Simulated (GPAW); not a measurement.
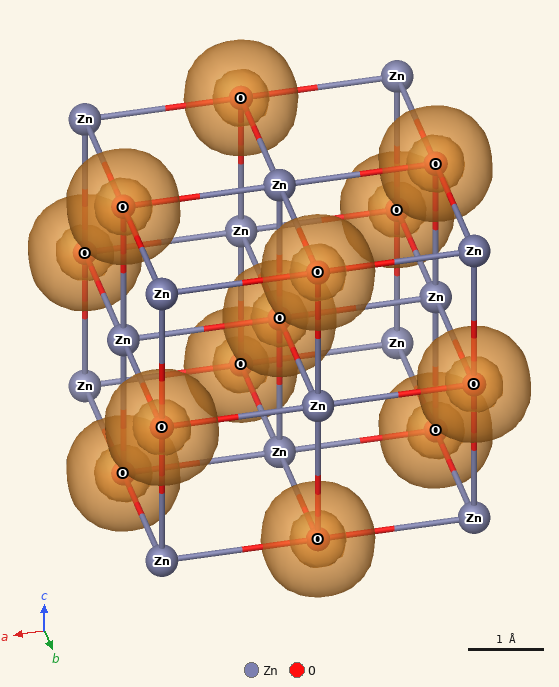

ZnO. Isosurface of the electron localisation function at 0.75 (orange), seen at an oblique angle. Core shells and regions of very low density are left out. Sticks mark near contacts.

Space group Fm-3m; a cell that goes back to a database of computed crystals (as listed there, or changed since), not necessarily the ambient phase.

These are results of Kohn-Sham DFT of a periodic cell, PBE, GPAW PAW data sets (gpaw-data 1.2.1) (GPAW), not measurements.

In a PAW calculation such maps are meaningful between the atoms, not at the nuclei.

```
CELL_PARAMETERS angstrom
4.33888 0.00000 0.00000
0.00000 4.33888 0.00000
0.00000 0.00000 4.33888
ATOMIC_POSITIONS crystal
Zn 0.00000 0.00000 0.00000
Zn 0.50000 0.50000 0.00000
Zn 0.50000 0.00000 0.50000
Zn 0.00000 0.50000 0.50000
O 0.50000 0.00000 0.00000
O 0.00000 0.50000 0.00000
O 0.00000 0.00000 0.50000
O 0.50000 0.50000 0.50000
```

### Identify the bonds, lone pairs and shells in this picture.

The ELF exceeds this value in four regions wrapped around O (the valence shell of each), counted in one cell of 8 atoms. Regions shared between cells count once. Along the contacts the grid gives the following. Zn–O (2.17 Å): the ELF peaks at about 0.85 in the valence shell of O, 0.6 Å from its nucleus, and is about 0.20 at the midpoint: no shared electron pair shows on this line.

### Metal or insulator at this level of theory?

It is gapped, with a Kohn–Sham gap of 0.75 eV on the k-point mesh (the band edges may lie off the mesh, which would make the gap smaller).

The PBE single point behind this (2 atoms in its input) took 23 s of wall time on one thread of Intel Xeon Platinum 8488C (Sapphire Rapids). The host was shared with other jobs.
